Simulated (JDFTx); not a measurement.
# A series of single points on TiS2

System: TiS2 (P-3m1, 3 atoms in the cell).
Method: Kohn-Sham DFT of a periodic cell, PBEsol, PseudoDojo-SR-PBEsol-0.4.1-standard, no spin polarisation (JDFTx 1.7.0 (patched build)).

The 7 runs differ only in the geometry, by an even scaling of the cell at fixed fractional positions. The structure derives from an entry of the Crystallography Open Database.

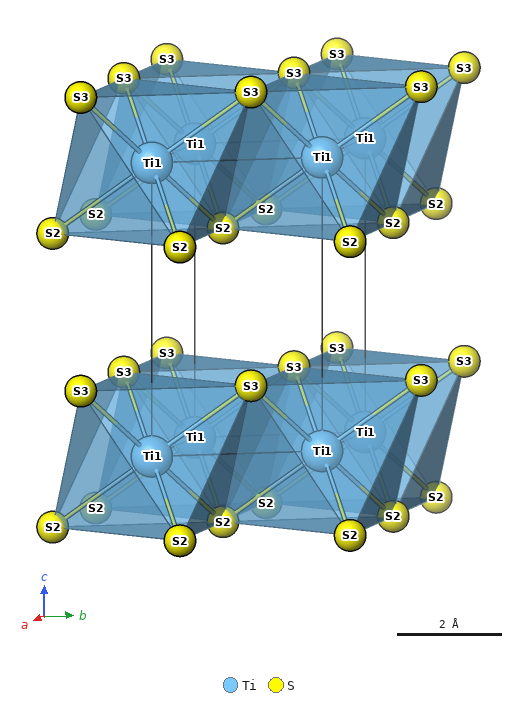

Figure 1. The structure of run 4 (polyhedral view of the cell of the calculation, seen slightly off an axis; polyhedra are completed across the faces of the cell; atoms are numbered from 1 in the order of the input). An atom can appear more than once, as a periodic image.

## Input of run 4
```
lattice \
    6.4477455372    -3.2238727686     0.0000000000 \
    0.0000000000     5.5839114323     0.0000000000 \
    0.0000000000     0.0000000000    10.7619902797
coords-type Lattice
ion Ti     0.0000000000     0.0000000000     0.0000000000 1
ion S      0.6666666667     0.3333333333     0.7500000000 1
ion S      0.3333333333     0.6666666667     0.2500000000 1

ion-species pseudo/Ti.upf
ion-species pseudo/S.upf
elec-cutoff 42 336
elec-ex-corr gga-PBEsol
kpoint-folding 9 9 5
elec-smearing Fermi 0.0018374661
elec-n-bands 18
electronic-SCF nIterations 100 energyDiffThreshold 1e-09
electronic-minimize nIterations 30 energyDiffThreshold 1e-7
forces-output-coords Cartesian

dump-name run.$VAR
dump End Ecomponents EigStats BandEigs Kpoints Forces Stress ElecDensity Dtot KEdensity
```

Command:
```bash
jdftx -c 1 -i TiS2.in -o TiS2.out
```

Run 6 differs from it as follows:
```diff
-    6.4477455372    -3.2238727686     0.0000000000 \
-    0.0000000000     5.5839114323     0.0000000000 \
-    0.0000000000     0.0000000000    10.7619902797
+    6.5325940244    -3.2662970122     0.0000000000 \
+    0.0000000000     5.6573923779     0.0000000000 \
+    0.0000000000     0.0000000000    10.9036116558
```

## Results, with one run withheld

| run | volume per atom (Å³) | free energy per atom, from the lowest run given (meV) | pressure (GPa) |
| --- | --- | --- | --- |
| 1 | 17.991 | 3.71 | 2.73 |
| 2 | 18.374 | 0.00 | 0.41 |
| 3 | 18.756 | 1.56 | −1.69 |
| 4 | 19.139 | 7.89 | −3.58 |
| 5 | 19.522 | 18.50 | −5.29 |
| 6 | 19.905 | ? | ? |
| 7 | 20.287 | 50.94 | −8.20 |

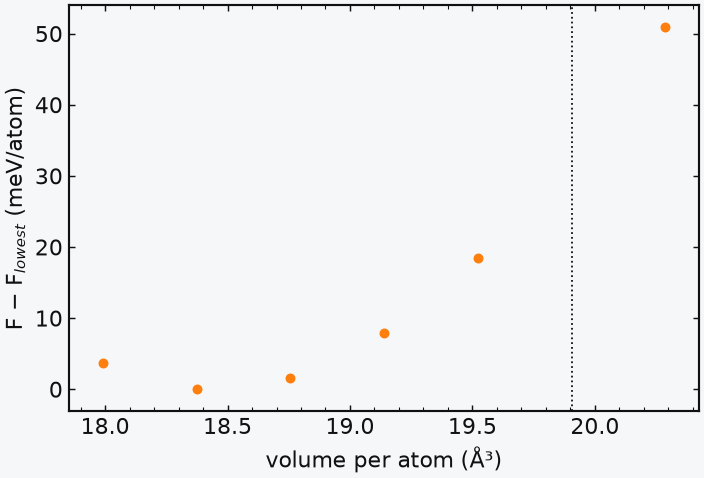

Figure 2. Free energy per atom of the runs given; the dotted line marks run 6.

Estimate the energy of run 6 from the others.

A cubic polynomial in V^(−2/3) (the Birch–Murnaghan form), fitted to the 6 runs given, misses them by at most 0.01 meV per atom. With x = V^(−2/3) − 0.14051 Å⁻², it reads F = 4.8231 − 3596.8 x + 6.5828e+05 x² − 18735 x³ (meV per atom). At run 6 it gives 33.00 meV per atom, and the run itself gives 32.98. The slope of the fit gives a pressure −dF/dV of −6.82 GPa there, and the run prints −6.82 GPa. The fit has its minimum at 18.446 Å³ per atom, where V d²F/dV² gives 104 GPa. Cell shape and fractional positions are held, so this is the stiffness under even scaling; the relaxed bulk modulus wasn't computed and can be far lower in a crystal of layers, chains or molecules like this one.

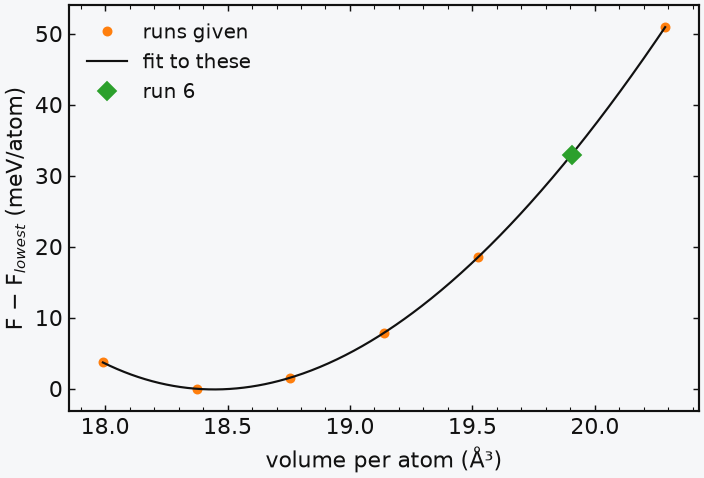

Figure 3. The fit and the withheld run.

## Some lines of the output (run 6)
```
[...]
unit cell volume = 402.97
     Etot =      -78.9430395322456349
        F =      -78.9432364207201545
	HOMO-LUMO gap: +0.000553
	Optical gap  : +0.003113 at state 0 ( [ +0.000000 +0.000000 +0.000000 ] spin 0 )
```

Time and hardware: 7 timed runs behind this (PBEsol equation of state; inputs of 3 atoms) took 4.2 to 5.4 min of wall time each (median 4.5 min), on one thread of Intel Xeon Platinum 8259CL (Skylake/Cascade Lake). The hosts were shared, so the times are rough.
